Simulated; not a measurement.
# Run report: C₁₀F, single-point calculation (part 2 of 2)

Continued. System: C₁₀F (slab, 11 atoms in the cell). Method: DFT LDA, scalar-relativistic, plane waves, PAW, PAW set soft_1, spin-polarised; cutoff 420 eV, 8×7×1 k-mesh, Gaussian smearing of 0.05 eV, collinear spins. The structure derives from an entry of the Crystallography Open Database.

Geometry of the input (Å; fractional positions):
```
3.6008  0.0000  0.0000
-1.6597  3.8954  0.0000
0.0000  0.0000  21.7917
C  0.5002  0.3334  0.1836
C  0.4998  0.6666  0.1836
C  0.5002  0.8334  0.2396
C  0.4998  0.1666  0.2396
C  0.5001  0.3353  0.2957
C  0.4999  0.6647  0.2957
C  0.5001  0.8367  0.3520
C  0.4999  0.1633  0.3520
C  0.5004  0.3543  0.4034
C  0.4996  0.6457  0.4034
F  0.5004  0.3543  0.4902
```

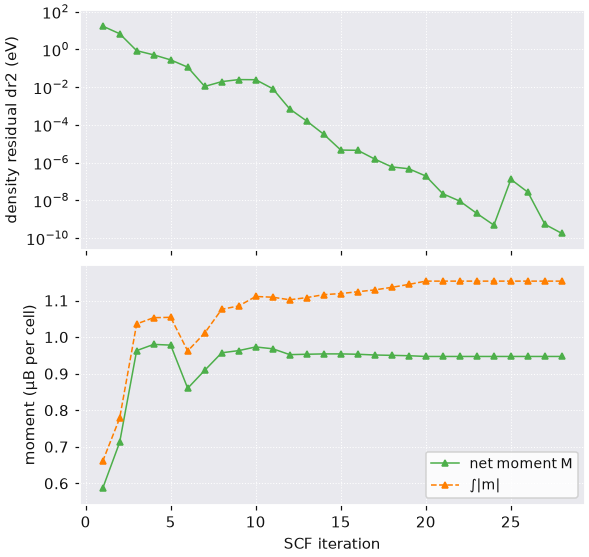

Fig. 1: Convergence of the self-consistent field: density residual dr2 and magnetic moment against the SCF iteration. The residual comes down, with one marked jump up, by a factor of about 250, at step 25. The net moment goes from 0.6 to 0.9 μB per cell.

```
WARN: The output density's exchange-correlation potential varies sharply where the density is thin. Do not read a vacuum level from v_tot or v_xc, or from such a field of the output density. On a cell that repeats whose density bears no net charge and no dipole along the vacuum's axis use v_es (v_loc + v_h of the components); under efield.dipole_correction with no amplitude use v_es + v_field, which holds any external_charges[].barrier, or the levels of the report's work_function block, which leave it out; under a non-zero efield.amplitude the vacuum is tilted and has no level; on a cell that repeats and bears such a dipole with no correction it is tilted too, and efield.dipole_correction with no amplitude gives each side of its ramp a level where efield: is served; in a cell that repeats whose density bears a net charge (total_charge, or a fill off its count) it is curved and has none; of a slab under crystal.periodic whose density bears no net charge use v_es, which has a level on each side, short of where the two are joined; of another it falls or rises all the way out and has none; of a slab beside external_charges read slab_vacuum_level instead, which it has where they leave it neutral. The grid or the basis barely resolves most such structure, and the values can differ between equally converged runs; as a rule a tighter scf.convergence.dr2_threshold does not remove it. Where the density itself ripples (under the LDA too) a higher basis.ecutwfc lessens it. The files hold the spikes' plane waves up to the density's cutoff. Files: v_tot_of_output_density and the like, and their columns of v_z.tsv (output.write_potential); v_xc_of_output_density and the like, and their columns of v_comp_z.tsv (output.write_potential_components). Measured: with its Gaussian average of σ = 0.25 Å subtracted twice, the exchange-correlation potential is over 0.1 eV at 233 of the grid points where the equally averaged density (valence and model cores) is under 1e-3 e/Å³, and 0.363 eV at the most among them, at an averaged density of 2.9e-4 e/Å³. The input density's (outcome.potential() and, of a run that writes arrays, v_tot and v_xc) is over 0.1 eV, so measured, at 233 points of its own thin density, 0.363 eV at the most. See output.write_potential in the manual, Limitations
SCF converged after 28 iterations
an eigenvalue changed by more than its tolerance at an iteration that met the thresholds in force, so the SCF went on 4 times, its first undamped step at iteration 24: the last check found none over its tolerance
Magnetization: 0.9467 μB (23.9734 up, 23.0266 down)
Absolute magnetization: 1.1563 μB (∫|ρ↑−ρ↓|, with the PAW one-centre terms)
Spin contamination: 0.0595 ħ² per cell (⟨S²⟩ above its minimum at these occupations)
Per-site moments (μB) at R_I (Å): [(0.015697296807142422, 0.5822067935473129), (-0.022250451184310457, 0.5822067935473129), (0.0017623266694868991, 0.5822067935473129), (-0.0014857303492839297, 0.5822067935473129), (-6.115560700946626e-5, 0.5754287551997156), (0.01401939956559237, 0.5754287551997156), (0.003997039837367376, 0.5701450189425702), (0.00837771490159312, 0.5701450189425703), (0.007012183928806279, 0.509281623914183), (0.17119605290096593, 0.509281623914183), (0.3211620421619772, 0.7796249996137201)]
Free energy (F): -3210.679042 eV
Harris-Foulkes:  -3210.679042 eV  (|F-HF|=2.41e-10)
Internal energy: -3210.675093 eV  (E = F + TS)
E sigma→0 (E₀):  -3210.677068 eV
Entropy (-TS):   -0.003949 eV (-0.359 meV/atom)
Fermi energy:    -3.429718 eV
Dipole field:    D = -0.101055 V/Å  (p = -0.170700 e·Å, saw-weighted, corrected)
Work function:   Φ+ = 8.8111 eV   Φ− = 6.6089 eV
Levels:          The Fermi level and band energies are counted from a zero that moves with the ramp; work functions are not
--- Per-component energies (eV) ---
  E_band       = -543.484821
  E_kinetic    = 1062.860337
  E_local      = -24059.032155  (includes V_loc(G=0)·N_el)
  E_nonlocal   = 337.022286
  E_hartree    = 11467.327940
  E_xc         = -530.601701
  E_vxc        = -659.816135  (∫ρ·V_xc dr)
  E_paw        = -1115.988680  (= ΣΔE_a)
  E_vpaw       = -157.857579  (= ΣTr[D̂ρ^β])
  E_aug_tail   = 0.000826  (compensation charges beyond the density's cutoff)
  E_efield     = 0.008625  (sawtooth field / dipole correction)
  E_vefield    = -1.318969  (∫n·V_field dr)
  E_ewald      = 9626.985852
  E_core_change = 0.741576  (= ΣΔE_core)
  E_smearing   = -0.003949  (= −TS)
  E_closure    = -0.000000  (closes the sum)
  Σ components = -3210.679042   (vs F -3210.679042, Δ=0.00e0)
--- Forces (eV/Å), atoms counted from 1 ---
  atom   1  C     -2.69003068     6.25910761     1.19426938
  atom   2  C      2.70884858    -6.30220987     1.26450603
  atom   3  C     -0.18316589     0.42152335    -1.23675482
  atom   4  C      0.17553827    -0.40738298    -1.19912840
  atom   5  C      0.01791430    -0.04790601     0.10128430
  atom   6  C     -0.05580033     0.14827380    -0.09518305
  atom   7  C      0.22672993    -0.52515127    -0.00314976
  atom   8  C      0.01170716    -0.03160110     0.18054400
  atom   9  C      1.07426407    -2.50144368     3.07331466
  atom  10  C     -1.57609799     3.65943397    -0.27337269
  atom  11  F      0.29009960    -0.67262623    -3.00670436
  max |Σ_I F_I| component: 3.75e-4 eV/Å
--- Band table (eV; the first three rows and the last of 58) ---
  k-point 0 ↑: bands = ["-24.5981", "-22.3609", "-20.4954", "-17.7875", "-16.7904", "-16.3394", "-15.3772", "-15.0743", "-12.5396", "-12.3367", "-12.2013", "-10.1491", "-9.3058", "-8.8200", "-8.6237", "-7.5572", "-7.2541", "-5.8540", "-5.6865", "-5.1345", "-5.0190", "-4.7938", "-4.4921", "-3.0308", "-2.8918", "-2.0760", "-1.8461", "-0.6114", "0.2538", "1.6248", "2.7490", "3.5081", "3.9908", "4.2873", "4.5339"]
  k-point 1 ↑: bands = ["-24.5956", "-22.2368", "-20.3809", "-18.1248", "-17.5328", "-16.3894", "-15.0695", "-14.2892", "-13.2620", "-12.0944", "-11.4581", "-10.2887", "-9.2234", "-8.9403", "-8.4602", "-7.4924", "-7.3818", "-5.9481", "-5.8492", "-5.6139", "-5.0365", "-4.8218", "-4.4565", "-4.0448", "-2.2785", "-1.7061", "-1.0655", "-0.8175", "0.1799", "1.8835", "2.9444", "3.6174", "3.8755", "4.4837", "4.7467"]
  k-point 2 ↑: bands = ["-24.5900", "-21.8684", "-20.0638", "-19.2559", "-17.7120", "-17.0998", "-14.3759", "-14.0077", "-13.0650", "-11.2712", "-11.0503", "-10.4101", "-9.0410", "-8.9635", "-8.4665", "-7.7288", "-7.3108", "-6.8291", "-6.0906", "-5.7907", "-5.1246", "-4.9732", "-4.6552", "-4.3833", "-2.8634", "-1.2464", "-0.3952", "-0.0520", "0.6192", "2.6389", "2.9945", "3.5266", "4.5646", "5.0735", "5.3511"]
  k-point 28 ↓: bands = ["-23.9654", "-21.0166", "-20.1961", "-19.1939", "-18.3336", "-16.7260", "-14.7252", "-13.5409", "-11.6781", "-11.3585", "-10.3874", "-10.0267", "-9.6596", "-9.5601", "-8.7293", "-8.4411", "-7.8466", "-7.3287", "-6.8279", "-5.8722", "-5.6219", "-5.1257", "-4.5049", "-3.3420", "-3.0876", "-0.9338", "-0.8570", "0.2665", "1.8940", "2.7845", "4.4682", "5.4558", "5.6732", "5.9117", "6.5060"]
--- Löwdin populations: 11 sites ---
  site symbol       q [e]    m [muB]
     0      C      3.9702     0.0470
     1      C      3.9651    -0.0678
     2      C      3.9452     0.0043
     3      C      3.9451    -0.0037
     4      C      3.9764     0.0003
     5      C      3.9767     0.0301
     6      C      3.9560    -0.0193
     7      C      3.9591     0.0207
     8      C      3.7487    -0.0026
     9      C      3.8424     0.5875
    10      F      7.2557     0.3403
  spilling = 0.009776 (of n_electrons = 47.000000)
```

File populations.tsv
```
# site	symbol	l	j	q_up	q_dn
# orbitals = lowdin
# n_electrons = 47.000000
# spilling = 0.009776
0	C	0_2S	-	0.530223	0.524673
0	C	1_2P	-	1.478389	1.436942
1	C	0_2S	-	0.521754	0.534712
1	C	1_2P	-	1.426869	1.481742
2	C	0_2S	-	0.447374	0.446304
2	C	1_2P	-	1.527367	1.524173
3	C	0_2S	-	0.445455	0.446904
3	C	1_2P	-	1.525216	1.527506
4	C	0_2S	-	0.447425	0.445390
4	C	1_2P	-	1.540908	1.542684
5	C	0_2S	-	0.451298	0.444339
5	C	1_2P	-	1.552111	1.528957
6	C	0_2S	-	0.434611	0.437612
6	C	1_2P	-	1.533738	1.550061
7	C	0_2S	-	0.440404	0.434740
7	C	1_2P	-	1.549500	1.534452
8	C	0_2S	-	0.460273	0.458823
8	C	1_2P	-	1.412772	1.416786
9	C	0_2S	-	0.531191	0.428921
9	C	1_2P	-	1.683741	1.198524
10	F	0_2S	-	0.988439	0.984647
10	F	1_2P	-	2.809560	2.473009
```

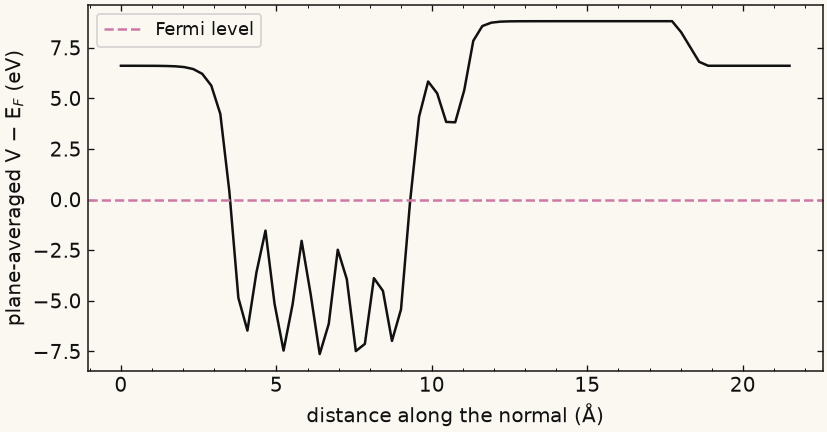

Fig. 2: Plane average of the electrostatic potential energy of an electron across the cell, from the Fermi level. The vacuum level lies 8.81 eV above the Fermi level on the upper side and 6.61 eV on the lower.

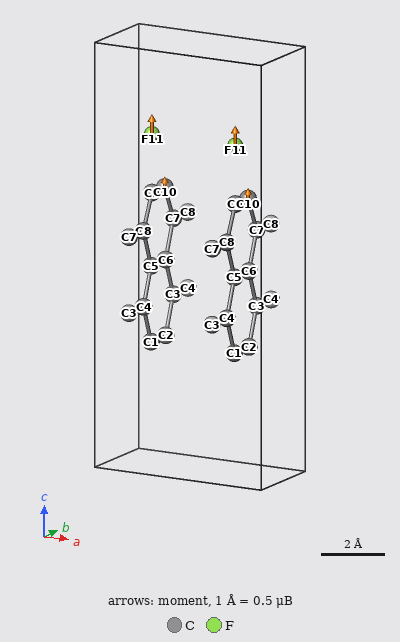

Fig. 3: Magnetic moments of the sites as orange arrows (ball-and-stick view of the 2 × 1 repeat of the cell, with the vacuum cut short, seen slightly off an axis; neighbours outside the cell are drawn fainter; atoms are numbered from 1 in the order of the input); small moments hardly show. The run is collinear, so the axis drawn is arbitrary. Site moments: F11 (0.32 μB); C10 (0.17 μB). They are counted near the atoms and needn't add up to the moment of the cell.

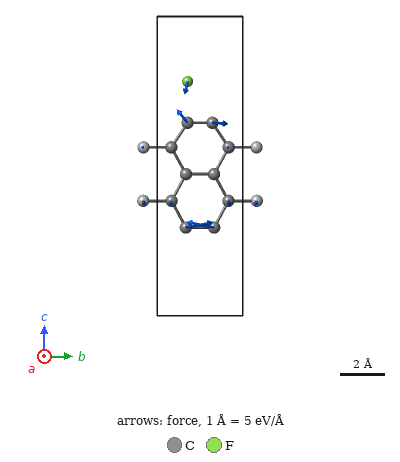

Fig. 4: Forces on the atoms as blue arrows (ball-and-stick view of the cell of the calculation, with the vacuum cut short, along the a axis; neighbours outside the cell are drawn fainter); the smallest are left out. The largest act on C2 (6.98 eV/Å); C1 (6.92 eV/Å); C9 (4.11 eV/Å); C10 (3.99 eV/Å), among others. Atoms are counted from 1 in the order of the input and aren't labelled in the picture. The geometry is not a stationary point of this energy.

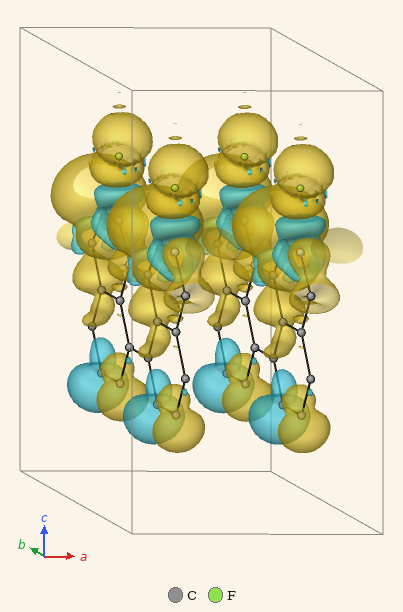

Fig. 5: Isosurfaces of the spin density (up minus down) at +0.006 (yellow) and −0.006 e/Å³ (cyan), seen slightly off an axis. Sticks mark near contacts. The largest spin moments sit on F: +0.3 μB in one cell of 11 atoms. The cell of the calculation (11 atoms) carries 0.9 μB net. The plotted fields are those of the smooth pseudo-waves, so they aren't physical inside the PAW spheres.

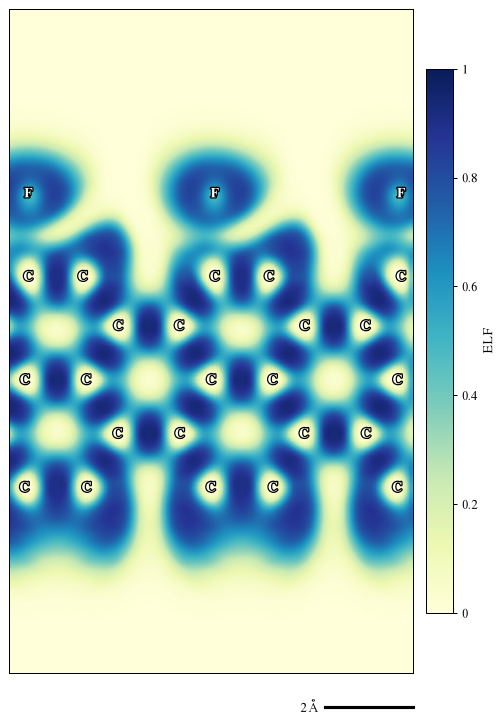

Fig. 6: Electron localisation function on the (100) plane of the calculation cell, a cut from vacuum to vacuum. C–C (1.23 Å): the ELF peaks at about 0.90 between the atoms (inside overlapping PAW spheres, so only a guide) (a double or triple bond). C–C (1.43 Å): the ELF peaks at about 0.95 between the atoms (a shared electron pair).

Key numbers

- outcome: converged
- electrons treated: 47
- free energy: −3210.6790 eV
- work function, top face: 8.81 eV
- work function, bottom face: 6.61 eV
- Fermi energy: −3.430 eV
- gap on the k-point mesh: none (metallic)
- net moment of the cell: 0.95 μB
- integrated absolute moment: 1.16 μB
- work function (upper face): 8.81 eV
- largest force (length of the vector): 6.975 eV/Å
- hardware: 1 thread of Arm Neoverse V1, 24 GiB of memory available, shared host
- wall time: 3.4 min
- peak memory: 0.7 GiB

The program warns: the PAW datasets were made with another functional; the exchange-correlation potential is rough where the density is thin.
